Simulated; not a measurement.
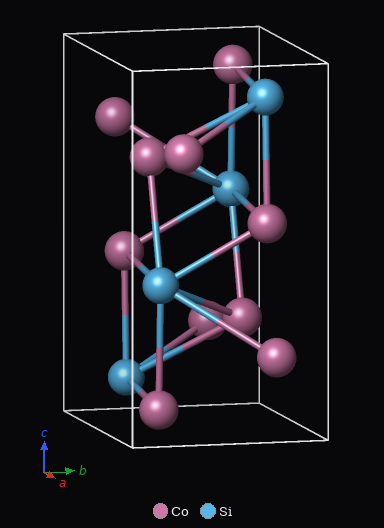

This ball-and-stick model is shown slightly off an axis. The edges of the conventional unit cell are marked.

Sticks mark Co–Si up to 2.90 Å (cut-off distances).

What is the formula unit?

Answer. Co2Si. The cell holds 8 Co, 4 Si, counting shared atoms by their share.

Which of the Bravais lattices applies?

Answer. Primitive orthorhombic.

In how many dimensions do the bonds extend?

Answer. The bonds build a three-dimensional framework.

It derives from a structure as deposited in the Crystallography Open Database. The structure drawn was relaxed with the program, DFT r2SCAN, scalar-relativistic, plane waves, PAW.

Timing: the r2SCAN cell relaxation behind this (12 atoms in its input) took 45 min on one thread of Arm Neoverse V1, with a peak memory of 2.5 GiB. The host was shared, and the program was a development build.
